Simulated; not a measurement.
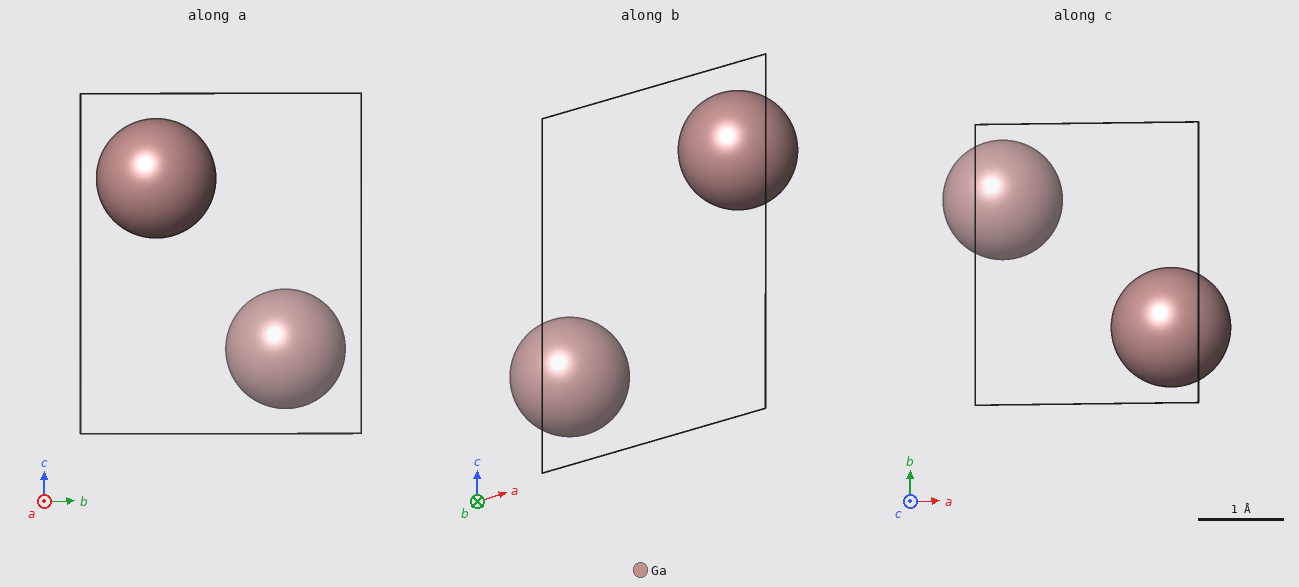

This spheres-only model is shown along the a axis, along the b axis and along the c axis. The box is the conventional unit cell; atoms on or close to its faces, edges and corners are drawn wherever they repeat.

### How many atoms are there in one cell?

2 (gallium), counting shared atoms by their share.

### Which Bravais lattice does it have?

Primitive triclinic.

### Space group?

P-1 (No. 2), with Ga on 2i.

The structure was taken from a structure listed in the Materials Project. The cell was then strained or its atoms displaced on purpose. A calculation with the program used it as input.

The PBEsol single point behind this (2 atoms in its input) took 27 s of wall time on one thread (processor not recorded). The program was a development build.
